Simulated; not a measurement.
# Two runs on GaN

System: GaN (16 atoms in the cell).
Method of the first run: DFT PBE, scalar-relativistic, plane waves, PAW, no spin polarisation.

The structure derives from a Materials Project entry. Text and figures count atoms from 1; the logs count them from 0 in places.

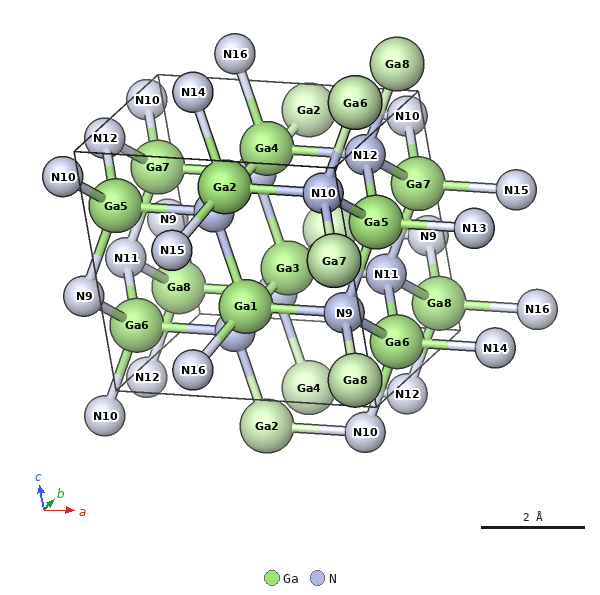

**Figure 1.** The structure as given in the input (ball-and-stick view of the cell of the calculation, seen slightly off an axis; neighbours outside the cell are drawn fainter; atoms are numbered from 1 in the order of the input). Near neighbours in the crystal (not all of them lie inside the picture): Ga has 4 N at 1.97 to 1.98 Å; N has 4 Ga at 1.97 to 1.98 Å.

The input, the first run:
```yaml
crystal:
  lattice:
    - [0.0, 0.0, 5.2431684049]
    - [3.2183708151, 5.5743817694, 0.0]
    - [-6.4367416303, 0.0, 0.0]
  atoms:
    - { symbol: Ga, position: [0.4991348624, 0.1666666667, 0.3333333333] }
    - { symbol: Ga, position: [0.4991348624, 0.1666666667, 0.8333333333] }
    - { symbol: Ga, position: [0.4991348624, 0.6666666667, 0.3333333333] }
    - { symbol: Ga, position: [0.4991348624, 0.6666666667, 0.8333333333] }
    - { symbol: Ga, position: [0.9991348624, 0.3333333333, 0.6666666667] }
    - { symbol: Ga, position: [0.9991348624, 0.3333333333, 0.1666666667] }
    - { symbol: Ga, position: [0.9991348624, 0.8333333333, 0.6666666667] }
    - { symbol: Ga, position: [0.9991348624, 0.8333333333, 0.1666666667] }
    - { symbol: "N", position: [0.8758651376, 0.1666666667, 0.3333333333] }
    - { symbol: "N", position: [0.8758651376, 0.1666666667, 0.8333333333] }
    - { symbol: "N", position: [0.8758651376, 0.6666666667, 0.3333333333] }
    - { symbol: "N", position: [0.8758651376, 0.6666666667, 0.8333333333] }
    - { symbol: "N", position: [0.3758651376, 0.3333333333, 0.6666666667] }
    - { symbol: "N", position: [0.3758651376, 0.3333333333, 0.1666666667] }
    - { symbol: "N", position: [0.3758651376, 0.8333333333, 0.6666666667] }
    - { symbol: "N", position: [0.3758651376, 0.8333333333, 0.1666666667] }
basis:
  ecutwfc: 420
  xc_grid: 2
kpoints:
  mp_grid: { grid: [3, 3, 3], shift: [0.0, 0.0, 0.0] }
hamiltonian:
  xc: pbe
scf:
  occupations: { method: gaussian, width: 0.01 }
output:
  forces: true
  stress: true
  eigenvalues: true
  write_density: true
  write_potential: true
  elf: true
  volumetric_format: npy
```

Command:
```bash
dft run input.yaml --threads 4 --pin off --max-ram 8192MiB --backend cpu --events-out ev --progress --plain --runs-dir out
```

Hardware: 4 threads of AMD EPYC (Zen 3), 189 GiB of memory available, shared host.

Output, shortened to warnings, some set-up lines, iterations and results (the first run):
```
Basis set: ecut = 420 eV, 3713 PW (Γ), exchange–correlation on 72×90×90 points (8 copies of the dense FFT grid, shifted against one another)
Symmetry: 48 space group operations
k-points: 6 of 27 (time reversal used)
Initial density: superposition of atomic densities (neutral atoms: chi_scale 0, normalization atom), corrected by the library's trained network
[...]
SCF iter   1: F=—  HF=-33343.316946 eV  |F-HF|=—  |Δ(HF+E_count)|=         —  Δρ=7.36e-4  dr2=4.92e-4  ethr=1.77e-3  ⟨swp⟩=6.0  Hψ=1834  notcnv=0  defer=5
SCF iter   2: F=—  HF=-33343.318306 eV  |F-HF|=—  |Δ(HF+E_count)|=   1.36e-3  Δρ=3.89e-4  dr2=1.16e-4  ethr=3.42e-7  ⟨swp⟩=3.0  Hψ=1108  notcnv=0  defer=51
SCF iter   3: F=—  HF=-33343.318724 eV  |F-HF|=—  |Δ(HF+E_count)|=   4.19e-4  Δρ=2.08e-4  dr2=3.87e-5  ethr=8.03e-8  ⟨swp⟩=2.0  Hψ=894  notcnv=0  defer=51
SCF iter   4: F=—  HF=-33343.318900 eV  |F-HF|=—  |Δ(HF+E_count)|=   1.76e-4  Δρ=4.95e-5  dr2=3.91e-6  ethr=2.69e-8  ⟨swp⟩=2.0  Hψ=922  notcnv=0  defer=51
SCF iter   5: F=—  HF=-33343.318908 eV  |F-HF|=—  |Δ(HF+E_count)|=   8.10e-6  Δρ=1.66e-5  dr2=3.56e-7  ethr=2.71e-9  ⟨swp⟩=2.0  Hψ=906  notcnv=0  defer=51
SCF iter   6: F=-33343.318909 eV  HF=-33343.318909 eV  |F-HF|=1.68e-8  |Δ(HF+E_count)|=   8.46e-7  Δρ=4.28e-6  dr2=2.55e-8  ethr=6.94e-11  ⟨swp⟩=12.7  Hψ=3526  notcnv=0
SCF 1 converged in 6 iterations: F = -33343.318909 eV  dr2 = 2.55e-8
SCF converged after 6 iterations
Free energy (F): -33343.318909 eV
Harris-Foulkes:  -33343.318909 eV  (|F-HF|=1.68e-8)
Internal energy: -33343.318909 eV  (E = F + TS)
E sigma→0 (E₀):  -33343.318909 eV
Fermi energy:    10.119665 eV
--- Per-component energies (eV) ---
  E_band       = -96.151599
  E_kinetic    = 1968.902405
  E_local      = -15799.028541  (includes V_loc(G=0)·N_el)
  E_nonlocal   = 3794.742178
  E_hartree    = 7254.932918
  E_xc         = -1027.165103
  E_vxc        = -1068.847882  (∫ρ·V_xc dr)
  E_paw        = -16964.008446  (= ΣΔE_a)
  E_vpaw       = -3501.792178  (= ΣTr[D̂ρ^β])
  E_aug_tail   = 0.000629  (compensation charges beyond the density's cutoff)
  E_ewald      = -12571.694949
  E_smearing   = -0.000000  (= −TS)
  E_closure    = 0.000000  (closes the sum)
  Σ components = -33343.318909   (vs F -33343.318909, Δ=0.00e0)
--- Forces (eV/Å), atoms counted from 1 ---
  atom   1  Ga    -0.00000000    -0.00000000     0.00120696
  atom   2  Ga     0.00000000    -0.00000000     0.00120696
  atom   3  Ga     0.00000000    -0.00000000     0.00120696
  atom   4  Ga     0.00000000     0.00000000     0.00120696
  atom   5  Ga    -0.00000000     0.00000000     0.00120696
  atom   6  Ga     0.00000000     0.00000000     0.00120696
  atom   7  Ga     0.00000000     0.00000000     0.00120696
  atom   8  Ga    -0.00000000    -0.00000000     0.00120696
  atom   9  N      0.00000000     0.00000000    -0.00121923
  atom  10  N      0.00000000     0.00000000    -0.00121923
  atom  11  N      0.00000000    -0.00000000    -0.00121923
  atom  12  N      0.00000000    -0.00000000    -0.00121923
  atom  13  N     -0.00000000     0.00000000    -0.00121923
  atom  14  N     -0.00000000     0.00000000    -0.00121923
  atom  15  N     -0.00000000    -0.00000000    -0.00121923
  atom  16  N     -0.00000000     0.00000000    -0.00121923
  max |Σ_I F_I| component: 9.82e-5 eV/Å
--- Stress (GPa, compression-positive) ---
       -0.023791       0.000000       0.000000
       -0.000000      -0.023791      -0.000000
        0.000000       0.000000      -0.063317
  P = ⅓ Tr σ = -0.0370 GPa (-0.370 kbar)
```

The input of the second run differs as follows (lines with − go, lines with + come):
```diff
+  max_iter: 60
-  write_density: true
-  write_potential: true
-  elf: true
-  volumetric_format: npy
+magnetization:
+  spin_polarized: true
+  initial_magnetization: 40
```

Predict how the results change.

The energy is the same within 0.01 meV per atom. With spin allowed, the absolute moment of the cell comes to 0.00 μB. The SCF takes 16 iterations against 6. On the same kind of shared host the second run took about 2.6 times as long. The two runs start from different initial densities, which also moves the count.

Output, shortened to warnings, some set-up lines, iterations and results (the second run):
```
WARN: the starting moments were not kept: the SCF closed with an absolute magnetisation of 2.1e-5 μB, where they sum to 40 μB in size (16 sites). That is at most 0.1 of that sum. Measured as dr2_m measures the in/out step, that magnetisation stands 1.1e-11 eV from none, at or under the dr2_threshold of 1.0e-7 eV: it is no larger than a step whose dr2_m would equal this threshold. The system may …
Basis set: ecut = 420 eV, 3713 PW (Γ), exchange–correlation on 72×90×90 points (8 copies of the dense FFT grid, shifted against one another)
Symmetry: 48 space group operations
k-points: 6 of 27 (time reversal used)
Initial density: superposition of atomic densities (chi_scale 0.1, normalization cell, long waves kept (reshape's long-wave potential 0.00 eV rms))
[...]
SCF iter   1: F=—  HF=-33171.057672 eV  |F-HF|=—  |Δ(HF+E_count)|=         —  Δρ=2.53e-1 (↑2.29e-1 ↓2.53e-1)  dr2=2.94e0  dr2_m=1.00e2  M=40.000 μB ∫|m|=40.000 μB  β_m=1.00  …
SCF iter   2: F=—  HF=-33285.633623 eV  |F-HF|=—  |Δ(HF+E_count)|=         —  Δρ=1.91e-1 (↑1.38e-1 ↓1.91e-1)  dr2=2.12e1  dr2_m=4.35e1  M=0.074 μB ∫|m|=4.172 μB  β_m=0.30  …
SCF iter   3: F=—  HF=-33309.843938 eV  |F-HF|=—  |Δ(HF+E_count)|=    2.42e1  Δρ=1.28e-1 (↑1.08e-1 ↓1.28e-1)  dr2=6.33e0  dr2_m=2.27e1  M=0.074 μB ∫|m|=3.000 μB  β_m=0.30  …
SCF iter   4: F=—  HF=-33327.080222 eV  |F-HF|=—  |Δ(HF+E_count)|=    1.72e1  Δρ=9.01e-2 (↑9.01e-2 ↓7.93e-2)  dr2=8.52e-1  dr2_m=1.20e1  M=0.074 μB ∫|m|=2.209 μB  β_m=0.30  …
SCF iter   5: F=—  HF=-33334.681654 eV  |F-HF|=—  |Δ(HF+E_count)|=    7.60e0  Δρ=6.22e-2 (↑5.74e-2 ↓6.22e-2)  dr2=1.16e-1  dr2_m=6.16e0  M=0.000 μB ∫|m|=1.736 μB  β_m=0.30  …
[... 7 lines ...]
SCF iter  13: F=—  HF=-33343.319307 eV  |F-HF|=—  |Δ(HF+E_count)|=   1.04e-4  Δρ=2.95e-5 (↑2.95e-5 ↓2.20e-5)  dr2=7.52e-8  dr2_m=1.13e-6  M=0.000 μB ∫|m|=0.003 μB  β_m=0.84  …
SCF iter  14: F=—  HF=-33343.318909 eV  |F-HF|=—  |Δ(HF+E_count)|=   3.98e-4  Δρ=7.98e-6 (↑4.81e-6 ↓7.98e-6)  dr2=1.69e-7  dr2_m=1.86e-8  M=0.000 μB ∫|m|=0.000 μB  β_m=0.72  …
SCF iter  15: F=—  HF=-33343.318909 eV  |F-HF|=—  |Δ(HF+E_count)|=   2.11e-8  Δρ=1.33e-6 (↑1.31e-6 ↓1.33e-6)  dr2=1.86e-9  dr2_m=1.60e-9  M=0.000 μB ∫|m|=0.000 μB  β_m=0.86  …
SCF iter  16: F=-33343.318909 eV  HF=-33343.318909 eV  |F-HF|=4.51e-10  |Δ(HF+E_count)|=   7.95e-9  Δρ=3.10e-7 (↑2.97e-7 ↓3.10e-7)  dr2=1.82e-10  dr2_m=8.97e-11  M=0.000 μB …
SCF 1 converged in 16 iterations: F = -33343.318909 eV  dr2 = 1.82e-10
WARN: the starting moments were not kept: the SCF closed with an absolute magnetisation of 2.1e-5 μB, where they sum to 40 μB in size (16 sites). That is at most 0.1 of that sum. Measured as dr2_m measures the in/out step, that magnetisation stands 1.1e-11 eV from none, at or under the …
SCF converged after 16 iterations
Magnetization: 0.0000 μB (72.0000 up, 72.0000 down)
Absolute magnetization: 0.0000 μB (∫|ρ↑−ρ↓|, with the PAW one-centre terms)
Spin contamination: 0.0000 ħ² per cell (⟨S²⟩ above its minimum at these occupations)
[...]
```

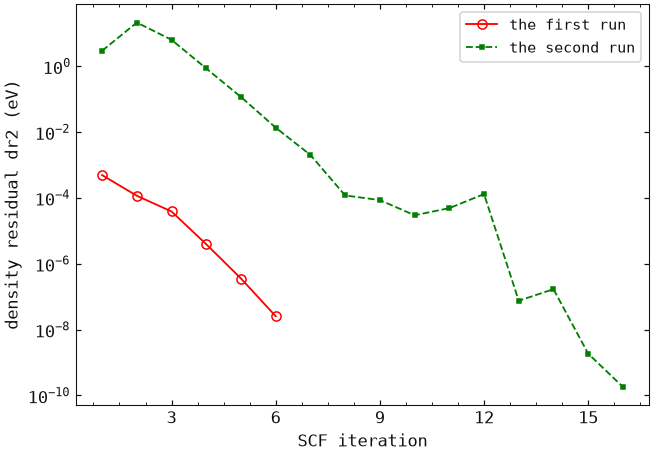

**Figure 2.** Convergence of the two runs: density residual dr2 against the SCF iteration. The first run takes 6 iterations in all, and the second run takes 16.

The two runs side by side:

| quantity | the first run | the second run |
| --- | --- | --- |
| outcome | converged | converged |
| free energy per atom (eV) | −2083.9574 | −2083.9574 |
| gap on the mesh (eV) | 1.71 | 1.71 |
| pressure (GPa) | −0.04 | −0.04 |
| largest force (eV/Å) | 0.001 | 0.001 |
| SCF iterations | 6 | 16 |
| irreducible k-points | 6 | 6 |
| plane waves at Γ | 3713 | 3713 |
| net moment of the cell (μB) | – | 0.00 |
| absolute moment of the cell (μB) | – | 0.00 |
| wall time (shared host) | 14 s | 38 s |

For the second run: The input was spoiled on purpose: a spin that needn't suit the system (`magnetization`). It hardly changed the energy here: the run converged to that of the sound run within 1 meV per atom. Warnings: starting moments were lost or changed.
